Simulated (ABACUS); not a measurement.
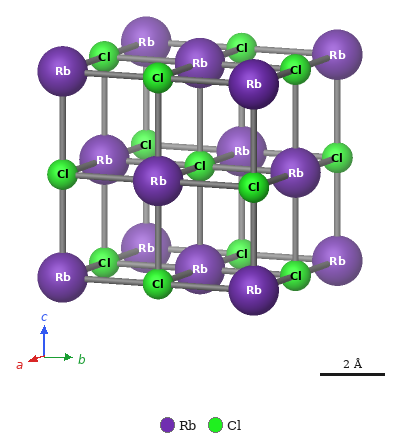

**Figure 1.** The input geometry (ball-and-stick view of the cell 4 times as large as that of the calculation, set on its symmetry axes, seen slightly off an axis). Near neighbours in the crystal (not all of them lie inside the picture): Rb has 6 Cl at 3.27 Å; Cl has 6 Rb at 3.27 Å.

Run report: RbCl, band-structure run

The run: band-structure run of RbCl (2 atoms in the cell). Method and program: Kohn-Sham DFT of a periodic cell, revPBE, GBRV ultrasoft 1.5 PBE, no spin polarisation (ABACUS 3.10.1).

The structure derives from an entry of the Crystallography Open Database. It belongs to a series of runs on one base structure; here: bands on the converged density.

### Input
```
INPUT_PARAMETERS
suffix              RbCl
calculation         nscf
basis_type          pw
pseudo_dir          ./
symmetry            -1
dft_functional      revpbe
ecutwfc             40.0
pseudo_rcut         10
nspin               1
nbands              18
ks_solver           dav
smearing_method     fd
smearing_sigma      0.00367493
scf_thr             1e-08
scf_nmax            100
mixing_type         broyden
mixing_beta         0.7
ecutrho             320.0
init_chg            file
pw_diag_thr         1e-07
out_band            1
kpar                4
```

### File STRU
```
ATOMIC_SPECIES
Rb 85.4678 rb_pbe_v1.uspp.F.UPF
Cl 35.4500 cl_pbe_v1.4.uspp.F.UPF

LATTICE_CONSTANT
1.8897261246

LATTICE_VECTORS
0.0000000000 3.2740000000 3.2740000000
3.2740000000 0.0000000000 3.2740000000
3.2740000000 3.2740000000 0.0000000000

ATOMIC_POSITIONS
Direct

Rb
0.0
1
0.0000000000 0.0000000000 0.0000000000 1 1 1

Cl
0.0
1
0.5000000000 0.5000000000 0.5000000000 1 1 1
```

### File KPT
```
K_POINTS
12
Line
0.00000000 0.00000000 0.00000000 10 // G
0.50000000 0.00000000 0.50000000 10 // X
0.50000000 0.25000000 0.75000000 10 // W
0.37500000 0.37500000 0.75000000 10 // K
0.00000000 0.00000000 0.00000000 10 // G
0.50000000 0.50000000 0.50000000 10 // L
0.62500000 0.25000000 0.62500000 10 // U
0.50000000 0.25000000 0.75000000 10 // W
0.50000000 0.50000000 0.50000000 10 // L
0.37500000 0.37500000 0.75000000 1 // K
0.62500000 0.25000000 0.62500000 10 // U
0.50000000 0.00000000 0.50000000 1 // X
```

Machine: 4 threads of Intel Xeon (Sapphire Rapids), 16 GiB of memory available, shared host.

Launched with:
```bash
OMP_NUM_THREADS=1 mpirun -np 4 abacus > log
```

### The program's output
```
ABACUS v3.10.1

               Atomic-orbital Based Ab-initio Computation at UStc

 ------------------------------------------------------------------------------------

 READING GENERAL INFORMATION
                           global_out_dir = OUT.RbCl/
                           global_in_card = INPUT
                               pseudo_dir = ./
                              orbital_dir =
                                    DSIZE = 4
                                    GSIZE = 1

 READING UNITCELL INFORMATION
                                    ntype = 2
                  lattice constant (Bohr) = 1.88973
              lattice constant (Angstrom) = 1

 READING ATOM TYPE 1
                               atom label = Rb
                      L=0, number of zeta = 1
                      L=1, number of zeta = 1
                      L=2, number of zeta = 1
             number of atom for this type = 1

 READING ATOM TYPE 2
                               atom label = Cl
                      L=0, number of zeta = 1
                      L=1, number of zeta = 1
                      L=2, number of zeta = 1
             number of atom for this type = 1

                        TOTAL ATOM NUMBER = 2
DIRECT COORDINATES
    atom                   x                   y                   z     mag                  vx                  vy                  vz
taud_Rb1            0.0000000000        0.0000000000        0.0000000000  0.0000        0.0000000000        0.0000000000        0.0000000000
taud_Cl1            0.5000000000        0.5000000000        0.5000000000  0.0000        0.0000000000        0.0000000000        0.0000000000

                          Volume (Bohr^3) = 473.656
                             Volume (A^3) = 70.1884

 Lattice vectors: (Cartesian coordinate: in unit of a_0)
                   +0              +3.274              +3.274
               +3.274                  +0              +3.274
               +3.274              +3.274                  +0
 Reciprocal vectors: (Cartesian coordinate: in unit of 2 pi/a_0)
            -0.152718           +0.152718           +0.152718
            +0.152718           -0.152718           +0.152718
            +0.152718           +0.152718           -0.152718
 The esolver type has been set to : ksdft_pw

                PAO radial cut off (Bohr) = 10

 Read in pseudopotential file is rb_pbe_v1.uspp.F.UPF
                     pseudopotential type = US
          exchange-correlation functional = PBE
                 nonlocal core correction = 1
                        valence electrons = 9
                                     lmax = 2
                           number of zeta = 4
                     number of projectors = 6
                           L of projector = 0
                           L of projector = 0
                           L of projector = 1
                           L of projector = 1
                           L of projector = 2
                           L of projector = 2
 XC functional updated to : revpbe
          exchange-correlation functional = REVPBE
                PAO radial cut off (Bohr) = 10

 Read in pseudopotential file is cl_pbe_v1.4.uspp.F.UPF
                     pseudopotential type = US
          exchange-correlation functional = PBE
                 nonlocal core correction = 1
                        valence electrons = 7
                                     lmax = 2
                           number of zeta = 2
                     number of projectors = 6
                           L of projector = 0
                           L of projector = 0
                           L of projector = 1
                           L of projector = 1
                           L of projector = 2
                           L of projector = 2
 XC functional updated to : revpbe
          exchange-correlation functional = REVPBE
     initial pseudo atomic orbital number = 14

 SETUP THE ELECTRONS NUMBER
            electron number of element Rb = 9
      total electron number of element Rb = 9
            electron number of element Cl = 7
      total electron number of element Cl = 7
            AUTOSET number of electrons:  = 16
                           occupied bands = 8
                                   NBANDS = 18
                                   NLOCAL = 18

%%%%%%%%%%%%%%%%%%%%%%%%%%%%%%%%%%%%%%%%%%%%%%%%%%%%%%%%%%%%%%%%%%%%%%%%%%%%%%%%%%%%%%%%%%%%%%%%%%%%%%%%%%
 Warning: the number of valence electrons in pseudopotential > 1 for Rb: [Kr] 5s1
 Pseudopotentials with additional electrons can yield (more) accurate outcomes, but may be less efficient.
 If you're confident that your chosen pseudopotential is appropriate, you can safely ignore this warning.
%%%%%%%%%%%%%%%%%%%%%%%%%%%%%%%%%%%%%%%%%%%%%%%%%%%%%%%%%%%%%%%%%%%%%%%%%%%%%%%%%%%%%%%%%%%%%%%%%%%%%%%%%%

 SETUP THE PLANE WAVE BASIS
 energy cutoff for charge/potential (unit:Ry) = 160
            fft grid for charge/potential = [ 36, 36, 36 ]
                        fft grid division = [ 1, 1, 1 ]
        big fft grid for charge/potential = [ 50, 50, 50 ]
                                     nbxx = 125000
                                     nrxx = 46656

 SETUP PLANE WAVES FOR CHARGE/POTENTIAL
                    number of plane waves = 16361
                         number of sticks = 847

 PARALLEL PW FOR CHARGE/POTENTIAL
     PROC   COLUMNS(POT)             PW
        1            847          16361
 --------------- sum -------------------
        1            847          16361
                            number of |g| = 210
                                  max |g| = 14.4602
                                  min |g| = 0

 energy cutoff for dense charge/potential (unit:Ry) = 320
      fft grid for dense charge/potential = [ 50, 50, 50 ]
                                     nrxx = 125000

 SETUP PLANE WAVES FOR dense CHARGE/POTENTIAL
                    number of plane waves = 45767
                         number of sticks = 1675

 PARALLEL PW FOR dense CHARGE/POTENTIAL
     PROC   COLUMNS(POT)             PW
        1           1675          45767
 --------------- sum -------------------
        1           1675          45767
                            number of |g| = 417
                                  max |g| = 28.9204
                                  min |g| = 0

----------- Double Check Mixing Parameters Begin ------------
mixing_type: broyden
mixing_beta: 0.7
mixing_gg0: 1
mixing_gg0_min: 0.1
mixing_ndim: 8
----------- Double Check Mixing Parameters End ------------

 SETUP K-POINTS
                                    nspin = 1
                                   nkstot = 102
K-POINTS DIRECT COORDINATES
 KPOINTS    DIRECT_X    DIRECT_Y    DIRECT_Z  WEIGHT
       1  0.00000000  0.00000000  0.00000000  1.0000
       2  0.05000000  0.00000000  0.05000000  1.0000
       3  0.10000000  0.00000000  0.10000000  1.0000
       4  0.15000000  0.00000000  0.15000000  1.0000
       5  0.20000000  0.00000000  0.20000000  1.0000
       6  0.25000000  0.00000000  0.25000000  1.0000
       7  0.30000000  0.00000000  0.30000000  1.0000
       8  0.35000000  0.00000000  0.35000000  1.0000
       9  0.40000000  0.00000000  0.40000000  1.0000
      10  0.45000000  0.00000000  0.45000000  1.0000
      11  0.50000000  0.00000000  0.50000000  1.0000
      12  0.50000000  0.02500000  0.52500000  1.0000
      13  0.50000000  0.05000000  0.55000000  1.0000
      14  0.50000000  0.07500000  0.57500000  1.0000
      15  0.50000000  0.10000000  0.60000000  1.0000
      16  0.50000000  0.12500000  0.62500000  1.0000
      17  0.50000000  0.15000000  0.65000000  1.0000
      18  0.50000000  0.17500000  0.67500000  1.0000
      19  0.50000000  0.20000000  0.70000000  1.0000
      20  0.50000000  0.22500000  0.72500000  1.0000
      21  0.50000000  0.25000000  0.75000000  1.0000
      22  0.48750000  0.26250000  0.75000000  1.0000
      23  0.47500000  0.27500000  0.75000000  1.0000
      24  0.46250000  0.28750000  0.75000000  1.0000
      25  0.45000000  0.30000000  0.75000000  1.0000
      26  0.43750000  0.31250000  0.75000000  1.0000
      27  0.42500000  0.32500000  0.75000000  1.0000
      28  0.41250000  0.33750000  0.75000000  1.0000
      29  0.40000000  0.35000000  0.75000000  1.0000
      30  0.38750000  0.36250000  0.75000000  1.0000
[... 72 further k points ...]

           k-point number in this process = 26
       minimum distributed K point number = 25

[... K-POINTS CARTESIAN COORDINATES: 26 rows ...]

[... K-POINTS DIRECT COORDINATES: 26 rows ...]

 SETUP PLANE WAVES FOR WAVE FUNCTIONS
     energy cutoff for wavefunc (unit:Ry) = 40
              fft grid for wave functions = [ 36, 36, 36 ]
                    number of plane waves = 2685
                         number of sticks = 253

 PARALLEL PW FOR WAVE FUNCTIONS
     PROC   COLUMNS(POT)             PW
        1            253           2685
 --------------- sum -------------------
        1            253           2685

 SETUP NONLOCAL PSEUDOPOTENTIALS IN PLANE WAVE BASIS
 Rb non-local projectors:
 projector 1 L=0
 projector 2 L=0
 projector 3 L=1
 projector 4 L=1
 projector 5 L=2
 projector 6 L=2
 Cl non-local projectors:
 projector 1 L=0
 projector 2 L=0
 projector 3 L=1
 projector 4 L=1
 projector 5 L=2
 projector 6 L=2
      TOTAL NUMBER OF NONLOCAL PROJECTORS = 36

 Init Non-Local PseudoPotential table :
 Init Non-Local-Pseudopotential done.

                                     npwx = 2085

 Make real space PAO into reciprocal space.
       max mesh points in Pseudopotential = 729
     dq(describe PAO in reciprocal space) = 0.01
                                    max q = 763

 number of pseudo atomic orbitals for Rb is 4
WARNING: norm of atomic wavefunction # 3 of atomic type Rb is 0.994478, renormalized
WARNING: norm of atomic wavefunction # 4 of atomic type Rb is 0.967801, renormalized

 number of pseudo atomic orbitals for Cl is 2

 -------------------------------------------
 NONSELF-CONSISTENT
 -------------------------------------------
                                 init_chg = file
 try to read charge from file
 Read in the charge density: OUT.RbCl//RbCl-CHARGE-DENSITY.restart

 PW ALGORITHM --------------- ION=   1  ELEC=   1--------------------------------
 k(1/102) Iter steps (avg)=16 threshold=1e-07
 k(2/102) Iter steps (avg)=17 threshold=1e-07
 k(3/102) Iter steps (avg)=19 threshold=1e-07
 k(4/102) Iter steps (avg)=16 threshold=1e-07
 k(5/102) Iter steps (avg)=15 threshold=1e-07
 k(6/102) Iter steps (avg)=17 threshold=1e-07
 k(7/102) Iter steps (avg)=21 threshold=1e-07
 k(8/102) Iter steps (avg)=28 threshold=1e-07
 k(9/102) Iter steps (avg)=18 threshold=1e-07
 k(10/102) Iter steps (avg)=16 threshold=1e-07
 k(11/102) Iter steps (avg)=16 threshold=1e-07
 k(12/102) Iter steps (avg)=21 threshold=1e-07
 k(13/102) Iter steps (avg)=15 threshold=1e-07
 k(14/102) Iter steps (avg)=22 threshold=1e-07
 k(15/102) Iter steps (avg)=22 threshold=1e-07
 k(16/102) Iter steps (avg)=22 threshold=1e-07
 k(17/102) Iter steps (avg)=21 threshold=1e-07
 k(18/102) Iter steps (avg)=21 threshold=1e-07
 k(19/102) Iter steps (avg)=20 threshold=1e-07
 k(20/102) Iter steps (avg)=20 threshold=1e-07
 k(21/102) Iter steps (avg)=20 threshold=1e-07
 k(22/102) Iter steps (avg)=19 threshold=1e-07
 k(23/102) Iter steps (avg)=19 threshold=1e-07
 k(24/102) Iter steps (avg)=19 threshold=1e-07
 k(25/102) Iter steps (avg)=19 threshold=1e-07
 k(26/102) Iter steps (avg)=19 threshold=1e-07
[... levels at 26 k points of this process ...]

 Density error is 0.00000000000
                          Error Threshold = 1.00000000000e-07
----------------------------------------------------------
     Energy           Rydberg                 eV
----------------------------------------------------------
 E_KohnSham     -86.7911917908       -1180.8547445664
 E_KS(sigma->0) -86.7911917908       -1180.8547445664
 E_Harris       -86.7911917908       -1180.8547445664
 E_band         -7.4664136756        -101.5857696136
 E_one_elec     -20.4797400288       -278.6411579501
 E_Hartree      15.6937726137        213.5247306633
 E_xc           -22.7404143405       -309.3992099114
 E_Ewald        -59.2648100353       -806.3391073681
 E_entropy(-TS) -0.0000000000        -0.0000000000
 E_descf        0.0000000000         0.0000000000
 E_exx          0.0000000000         0.0000000000
 E_Fermi        0.2113672650         2.8757991741
----------------------------------------------------------

 charge density convergence is achieved
 final etot is -1180.8547446 eV
 EFERMI = 2.8757991741 eV

 STATE ENERGY(eV) AND OCCUPATIONS    NSPIN == 1
 1/26 kpoint (Cartesian) = 0.0000 0.0000 0.0000 (2085 pws)
       1       -22.6889      0.0196078
       2       -10.7185      0.0196078
       3       -6.71797      0.0196078
       4       -6.71797      0.0196078
       5       -6.71797      0.0196078
       6        1.28093      0.0196078
       7        1.28093      0.0196078
       8        1.28093      0.0196078
       9        6.64268    3.74715e-35
      10        9.45926    1.28594e-59
      11        9.45926    1.28594e-59
      12        9.45926    1.28594e-59
      13        10.3716    1.53128e-67
      14        10.3716    1.53127e-67
      15        13.8220        0.00000
      16        18.1275        0.00000
      17        18.1275        0.00000
      18        18.1275        0.00000

 2/26 kpoint (Cartesian) = 0.0000 0.015272 0.0000 (2037 pws)
       1       -22.6884      0.0196078
       2       -10.7206      0.0196078
       3       -6.72041      0.0196078
       4       -6.72041      0.0196078
       5       -6.71289      0.0196078
       6        1.23274      0.0196078
       7        1.27681      0.0196078
       8        1.27681      0.0196078
       9        6.72123    7.78858e-36
      10        9.38701    5.45431e-59
      11        9.52508    3.44763e-60
      12        9.52508    3.44762e-60
      13        10.3922    1.01428e-67
      14        10.4529    3.00853e-68
      15        13.9574        0.00000
      16        17.8488        0.00000
      17        17.8488        0.00000
      18        18.1407        0.00000

 3/26 kpoint (Cartesian) = 0.0000 0.030544 0.0000 (2025 pws)
       1       -22.6868      0.0196078
       2       -10.7261      0.0196078
       3       -6.72751      0.0196078
       4       -6.72751      0.0196078
       5       -6.70134      0.0196078
       6        1.10948      0.0196078
       7        1.26542      0.0196078
       8        1.26542      0.0196078
       9        6.93642    1.05278e-37
      10        9.19585    2.49533e-57
      11        9.71997    6.99341e-62
      12        9.71997    6.99340e-62
      13        10.4530    3.00502e-68
      14        10.6886    2.69712e-70
      15        14.3372        0.00000
      16        17.2701        0.00000
      17        17.2701        0.00000
      18        18.1746        0.00000

 4/26 kpoint (Cartesian) = 0.0000 0.045816 0.0000 (2017 pws)
       1       -22.6844      0.0196078
       2       -10.7317      0.0196078
       3       -6.73858      0.0196078
       4       -6.73858      0.0196078
       5       -6.69289      0.0196078
       6       0.960213      0.0196078
       7        1.24933      0.0196078
       8        1.24933      0.0196078
       9        7.24342    2.26866e-40
      10        8.93889    4.25716e-55
      11        10.0365    1.24529e-64
      12        10.0365    1.24529e-64
      13        10.5511    4.22533e-69
      14        11.0481    2.03708e-73
      15        14.9051        0.00000
      16        16.6332        0.00000
      17        16.6332        0.00000
      18        16.9734        0.00000

 5/26 kpoint (Cartesian) = 0.0000 0.061087 0.0000 (2009 pws)
       1       -22.6815      0.0196078
       2       -10.7342      0.0196078
       3       -6.75258      0.0196078
       4       -6.75258      0.0196078
       5       -6.69897      0.0196078
       6       0.834641      0.0196078
       7        1.23177      0.0196078
       8        1.23177      0.0196078
       9        7.60134    1.76547e-43
      10        8.66337    1.05254e-52
      11        10.4627    2.47206e-68
      12        10.4627    2.47205e-68
      13        10.6811    3.13612e-70
      14        11.4656    4.81026e-77
      15        15.6061        0.00000
      16        15.8061        0.00000
      17        16.0249        0.00000
      18        16.0249        0.00000

 6/26 kpoint (Cartesian) = 0.0000 0.076359 0.0000 (2020 pws)
       1       -22.6782      0.0196078
       2       -10.7307      0.0196078
       3       -6.76815      0.0196078
       4       -6.76815      0.0196078
       5       -6.72762      0.0196078
       6       0.765496      0.0196078
       7        1.21562      0.0196078
       8        1.21562      0.0196078
       9        7.98597    8.05402e-47
      10        8.40079    2.00899e-50
      11        10.8349    1.44795e-71
      12        10.9818    7.67308e-73
      13        10.9818    7.67306e-73
      14        11.8341    3.03031e-80
      15        14.7204        0.00000
      16        15.4860        0.00000
      17        15.4860        0.00000
      18        16.3895        0.00000

[... levels at 20 further k points ...]

 --------------------------------------------
 !FINAL_ETOT_IS -1180.854744566355 eV
 --------------------------------------------

 Output bands in file: OUT.RbCl/BANDS_1.dat
```

### Standard output
```
ABACUS v3.10.1

               Atomic-orbital Based Ab-initio Computation at UStc

 dft_functional readin is: revpbe
 dft_functional in pseudopot file is: PBE
 Please make sure this is what you need
 dft_functional readin is: revpbe
 dft_functional in pseudopot file is: PBE
 Please make sure this is what you need

%%%%%%%%%%%%%%%%%%%%%%%%%%%%%%%%%%%%%%%%%%%%%%%%%%%%%%%%%%%%%%%%%%%%%%%%%%%%%%%%%%%%%%%%%%%%%%%%%%%%%%%%%
 Warning: the number of valence electrons in pseudopotential > 1 for Rb: [Kr] 5s1
 Pseudopotentials with additional electrons can yield (more) accurate outcomes, but may be less efficient.
 If you're confident that your chosen pseudopotential is appropriate, you can safely ignore this warning.
%%%%%%%%%%%%%%%%%%%%%%%%%%%%%%%%%%%%%%%%%%%%%%%%%%%%%%%%%%%%%%%%%%%%%%%%%%%%%%%%%%%%%%%%%%%%%%%%%%%%%%%%%

 UNIFORM GRID DIM        : 36 * 36 * 36
 UNIFORM GRID DIM(BIG)   : 50 * 50 * 50
 UNIFORM GRID DIM(DENSE) : 50 * 50 * 50
 ---------------------------------------------------------
 ---------------------------------------------------------
 SPIN    KPOINTS         PROCESSORS  THREADS
 1       102             4           4
 ---------------------------------------------------------
 Use plane wave basis
 ---------------------------------------------------------
 ELEMENT NATOM       XC
 Rb      1
 Cl      1
 ---------------------------------------------------------
 Initial plane wave basis and FFT box
 ---------------------------------------------------------
 -------------------------------------------
 NONSELF-CONSISTENT :
 -------------------------------------------
 START CHARGE      : file
 ITER       ETOT/eV          EDIFF/eV         DRHO     TIME/s
 DA1     -1.18085474e+03   0.00000000e+00   0.0000e+00   5.87
```

### Results in brief

- outcome: converged
- space group (tolerance 0.01 Å): Fm-3m (225)
- electrons treated: 16
- Fermi energy of the self-consistent step: 2.846 eV
- gap on the band path: 5.36 eV
- wall time: 8.8 s (CPU time 35 s)
- peak memory: 0.92 GiB
